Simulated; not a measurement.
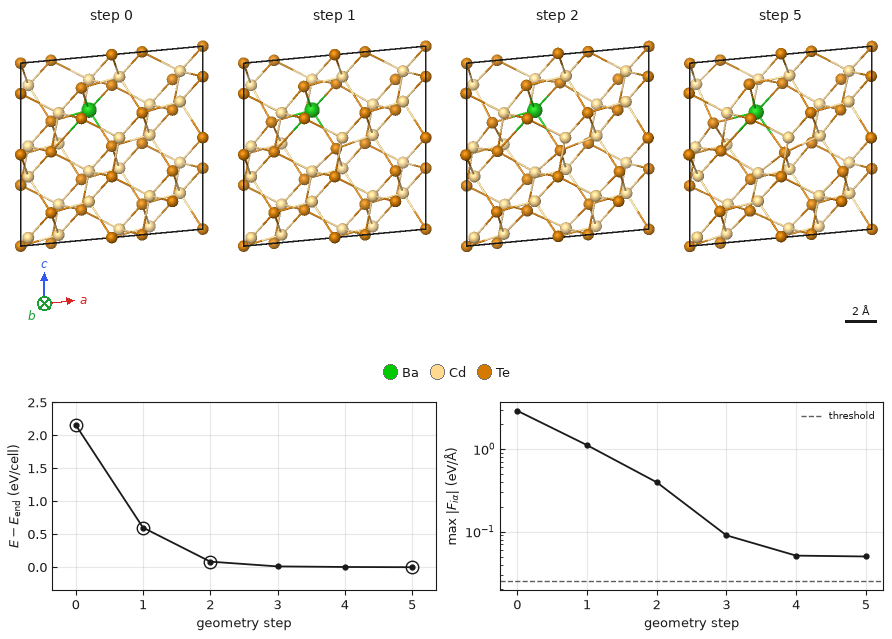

Frames of a relaxation of a defect cell of composition BaCd23Te24, marked on the history of the run. A ball-and-stick model of the cell of the calculation (origin shifted), seen along the b axis.

Case: Ba on a Cd site (b), charge +0, atoms relaxed at the host's cell.

Method: DFT PBE, scalar-relativistic, plane waves, PAW. (plane-wave cutoff 420 eV; k-point mesh 2 × 2 × 2; occupations gaussian; smearing width 0.01 eV; mesh shifted by (0.5, 0.5, 0.5); no spin polarisation; atoms relaxed in a fixed cell; force threshold 0.025 eV/Å; at most 45 steps)

**Describe the path.**

The run was cut off at its time limit before it had confirmed the relaxation, so the last structure need not be the relaxed one. The largest moves, 0.50 Å, are those of Te atoms. Largest moves by element: Te 0.50 Å, Ba 0.23 Å, Cd 0.14 Å. The cell doesn't change. Among the contacts that change: Ba–Te 2.871 → 3.317 Å, Ba–Te 2.866 → 3.295 Å, Ba–Te 4.794 → 4.449 Å, Cd–Te 2.866 → 2.823 Å. Bond angles that change, for instance: Ba–Te–Cd 109.6° → 98.0°, Te–Cd–Te 109.3° → 99.4°, Te–Cd–Te 109.3° → 101.1°. Over 5 geometry steps the energy falls by 2.159 eV per cell of the calculation. The largest force component goes from 2.9 to 0.05 eV/Å. The run took 25 min on 4 threads of Intel(R) Xeon(R) Processor @ 2.50GHz (Skylake/Cascade Lake) (shared host), peak memory 7.1 GiB. From step 0 to 1: Te atoms move most (0.19 Å), energy −1.558 eV per cell of the calculation. From step 1 to 2: Te atoms move most (0.15 Å), energy −0.517 eV per cell of the calculation. From step 2 to 5: the Ba atom moves most (0.20 Å), energy −84.6 meV per cell of the calculation.

```tsv
step	E − E(0), meV/atom	largest force component, eV/Å
0	0.00	2.9118
1	-32.46	1.1175
2	-43.22	0.3968
3	-44.73	0.0904
4	-44.91	0.0513
5	-44.98	0.0501
```
